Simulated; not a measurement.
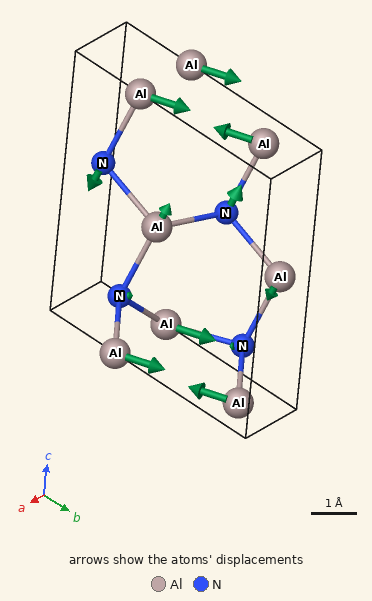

Lattice vibrations of solid AlN, space group P6₃mc (No. 186), at the zone centre of a doubled cell. The levels lie at 236 (×2), 266 (×2), 293 (×2), 536, 555 (×2), 594, 635 (×2), 643 (×2), 648 (×2), 652 (×2), 705, 708 (×2) cm⁻¹. One mode is drawn. The green arrows are the displacements of the atoms (eigenvector over the root of the mass), of arbitrary overall length and sign. Style: ball-and-stick. Shown: the cell of the calculation, slightly off an axis.

All numbers below come from DFT PBE, scalar-relativistic, plane waves, PAW. Set-up: plane-wave cutoff 420 eV; k-point mesh 8 × 8 × 8; occupations gaussian; smearing width 0.05 eV; no spin polarisation.

Frequencies are those without the non-analytic (LO–TO) term.

### To which level does it belong?

The level at 555 cm⁻¹. This is a doubly degenerate mode (one member of the set is drawn), level 5 of 12, counted from below (the three translations aside). Atoms of one kind move against one another, with no net shift of any sublattice; it stretches short Al–N bonds (1.90 Å); the kinetic energy is shared as Al 87 %, N 13 %. It changes sign from one half of the doubled cell to the other: it belongs to the zone boundary, q = (0, 1/2, 1/2) in the reciprocal vectors of the undoubled cell.

Run time: a run of the PBE phonon calculation behind this took 2 min of wall time on 2 threads of Arm Neoverse V1, with a peak memory of 0.71 GiB. Command: `dft run input.yaml --threads 2 --pin off --max-ram 5120MiB --backend cpu --events-out ev --progress --plain --runs-dir out`. The host was shared with other jobs. The program was a development build.
